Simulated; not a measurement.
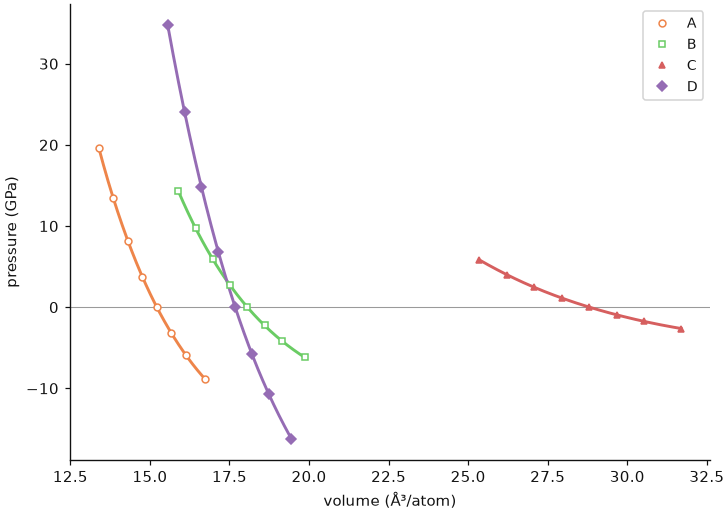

The figure shows the pressure against volume, with one curve for each compound, for CaIn, MgAu, MgRh and ZrOs (all in space group Pm-3m (No. 221)). The labels are replaced by letters.

Method: third-order Birch-Murnaghan fit to density functional energies at scaled volumes of the given relaxed cell, shape and atoms relaxed at each volume; energies count from the fitted minimum; plane waves with PAW datasets, Γ-centred k mesh. Level: PBE, no spin polarisation.

| setting | value |
| --- | --- |
| wave cutoff | 420 eV |
| occupations | Gaussian |
| smearing width | 0.1 eV |

**Which letter stands for which compound?**

A: MgRh; B: MgAu; C: CaIn; D: ZrOs.

Timing: 32 of the runs behind this took 1.6 to 21 s of wall time each (median 2.5 s), on 1 to 4 threads of AMD EPYC 7R43 (Zen 3) or Arm Neoverse V1 (where recorded). Some shared hosts; development build.
